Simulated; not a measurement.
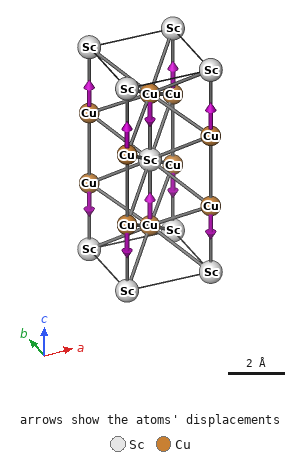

Lattice vibrations of crystalline ScCu2, at the zone centre. The optical levels lie at 151 (×2), 159, 213 (×2), 251 cm⁻¹. One mode is drawn. Displacements are drawn as purple arrows; their common scale and sign are arbitrary. The picture is a ball-and-stick view of the conventional cell (2 times the calculation's cell), seen from a free direction. Lengths and directions refer to the drawn axes.

Level of theory: DFT PBE, scalar-relativistic, plane waves, PAW. Settings: plane-wave cutoff 420 eV; k-point mesh 20 × 20 × 20; occupations fermi dirac; smearing width 0.15 eV; no spin polarisation.

The frequencies depend somewhat on the k-mesh and the smearing.

Q: To which level does it belong?

A: The level at 159 cm⁻¹. This is the A₁g mode, optical level 2 of 4, counted from below, Raman-active by symmetry. The Sc atoms stay at rest; all motion is along c; atoms of one kind move against one another, with no net shift of their sublattice.

Run time: the PBE phonon run behind this took 24 min (wall time) on one thread of Intel Xeon Platinum 8488C (Sapphire Rapids), with a peak memory of 2.1 GiB. The host was shared with other jobs. The program was a development build.
